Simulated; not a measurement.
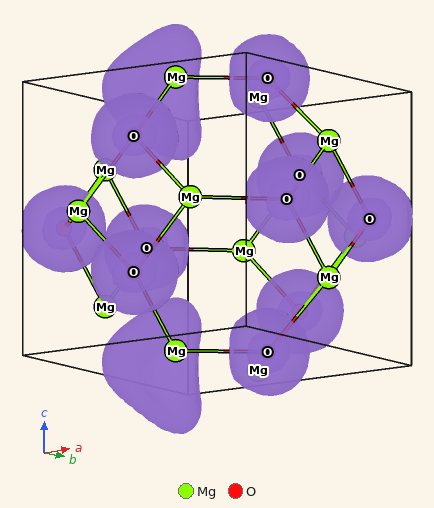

Mg6O5 (distorted or defective cell). Isosurface of the electron localisation function at 0.75 (purple), seen at an oblique angle. Only the valence region is drawn (cores and ρ < 0.01 e/Å³ removed). Sticks mark near contacts.

Changed on purpose from its base cell (O vacancy; atom 9 moved 0.000 of the way to it and -0.175 A across, host rigid); not relaxed (largest force 1.7 eV/Å); PAW files of the earlier set (soft_1).

Theory: DFT PBEsol, scalar-relativistic, plane waves, PAW.

In a PAW calculation such maps are meaningful between the atoms, not at the nuclei.

```cif
data_structure
_symmetry_space_group_name_H-M 'P 1'
_symmetry_Int_Tables_number 1
_cell_length_a 5.5909
_cell_length_b 5.5909
_cell_length_c 5.5909
_cell_angle_alpha 90.000
_cell_angle_beta 90.000
_cell_angle_gamma 90.000
_cell_volume 174.76
loop_
_atom_site_label
_atom_site_type_symbol
_atom_site_fract_x
_atom_site_fract_y
_atom_site_fract_z
_atom_site_occupancy
Mg1 Mg 0.25000 0.00000 0.50000 1
Mg2 Mg 0.00000 0.50000 0.25000 1
Mg3 Mg 0.50000 0.75000 0.00000 1
Mg4 Mg 0.75000 0.00000 0.50000 1
Mg5 Mg 0.00000 0.50000 0.75000 1
Mg6 Mg 0.50000 0.25000 0.00000 1
O1 O 0.50000 0.00000 0.25000 1
O2 O 0.00000 0.75000 0.50000 1
O3 O 0.75000 0.46870 0.00000 1
O4 O 0.50000 0.00000 0.75000 1
O5 O 0.00000 0.25000 0.50000 1
```

Question: Describe the localisation domains.

Answer: At this value the surface marks out five regions wrapped around O (the valence shell of each) and one pocket between the atoms, centred on no nucleus (multi-centre or interstitial), counted in one cell of 11 atoms. Regions shared between cells count once.

Values along some short contacts:
Mg–O (1.86 Å): the ELF peaks at about 0.85 in the valence shell of O, 0.6 Å from its nucleus, and is about 0.35 at the midpoint (an ionic contact with no shared pair). Mg–O (1.98 Å): the ELF peaks at about 0.85 in the valence shell of O, 0.7 Å from its nucleus, and is about 0.35 at the midpoint (an ionic contact with no shared pair).

Question: Does the calculation give a band gap?

Answer: It is gapped, with a Kohn–Sham gap of 1.1 eV on the k-point mesh (the band edges may lie off the mesh, which would make the gap smaller).

The PBEsol single point behind this (11 atoms in its input) needed 3 s of wall time on 4 threads of AMD EPYC 9R45 (Zen 5), with a peak memory of 0.61 GiB. The command was `dft run input.yaml --threads 4 --pin off --max-ram 8192MiB --backend cpu --events-out ev --progress --plain --runs-dir out`. The machine was shared, and the program was a development build.
